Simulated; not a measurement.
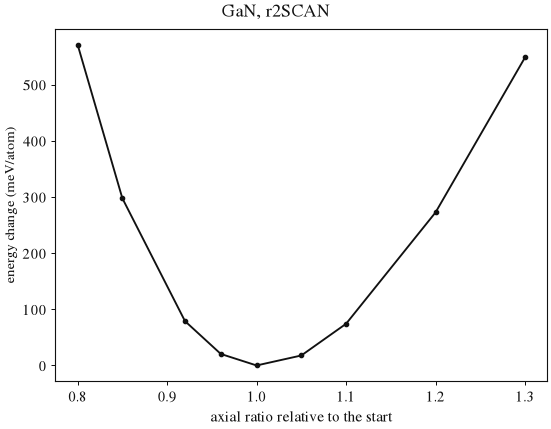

The picture above shows the energy change against relative axial ratio for GaN, space group P6_3mc (No. 186).

Structure:
```xyz
4
Lattice="3.1800 0.0000 0.0000 -1.5900 2.7540 0.0000 0.0000 0.0000 5.1660" Properties=species:S:1:pos:R:3 pbc="T T T"
Ga    0.0000    1.8360    0.0000
Ga    1.5900    0.9180    2.5830
N     0.0000    1.8360    1.9373
N     1.5900    0.9180    4.5203
```

Method: deformation of a crystal at fixed volume, lengths along the axis scaled against those across it, fractional coordinates fixed, by plane-wave density functional theory with PAW datasets, free energies less that of the undisturbed cell, pressure positive in compression; scalar-relativistic. Level: r2SCAN, no spin polarisation.

| setting | value |
| --- | --- |
| wave cutoff | 500 eV |
| k mesh | 12×12×6 |
| occupations | Gaussian |
| smearing width | 0.05 eV |
| k shift | (0, 0, 0) (mesh steps) |
| start | as given |
| path | axial |
| axis direction | (0, 0, 1) (Cartesian unit vector) |

From this curve and the settings, what does the calculation give for the pressure and gap on the k mesh at the same points?

The pressure goes from 18.7 GPa at relative axial ratio 0.80 to 17.3 GPa at 1.30, not monotonically, with a low of 1.1 GPa at 1.00. The gap on the k mesh is zero at relative axial ratio 1.30 and open elsewhere, at most 2.398 eV at 0.96.

```json
{"axial ratio relative to the start": "0.80", "pressure (GPa)": "18.7", "gap on the k mesh (eV)": "2.291"}
{"axial ratio relative to the start": "0.85", "pressure (GPa)": "10.4", "gap on the k mesh (eV)": "2.266"}
{"axial ratio relative to the start": "0.92", "pressure (GPa)": "3.6", "gap on the k mesh (eV)": "2.338"}
{"axial ratio relative to the start": "0.96", "pressure (GPa)": "1.8", "gap on the k mesh (eV)": "2.398"}
{"axial ratio relative to the start": "1.00", "pressure (GPa)": "1.1", "gap on the k mesh (eV)": "2.383"}
{"axial ratio relative to the start": "1.05", "pressure (GPa)": "1.5", "gap on the k mesh (eV)": "2.195"}
{"axial ratio relative to the start": "1.10", "pressure (GPa)": "3.2", "gap on the k mesh (eV)": "1.887"}
{"axial ratio relative to the start": "1.20", "pressure (GPa)": "9.1", "gap on the k mesh (eV)": "0.973"}
{"axial ratio relative to the start": "1.30", "pressure (GPa)": "17.3", "gap on the k mesh (eV)": "0.000"}
```

Caveats: gap closes along the scan on a mesh chosen for the insulator; reference crystal is not relaxed; the atomic fractions, and in a volume scan the shape, are frozen while scaling, which makes layered, chain and framework solids too stiff.

Run times: 9 of the runs behind this (r2SCAN single point; inputs of 4 atoms) took 9.2 to 14 s of wall time each (median 10 s), on one thread of Intel Xeon Platinum 8488C (Sapphire Rapids). Launch command: `dft run input.yaml --threads 1 --pin off --max-ram 2560MiB --backend cpu --events-out ev --progress --plain --runs-dir out`. The hosts were shared, so the times are rough. The program was a development build.
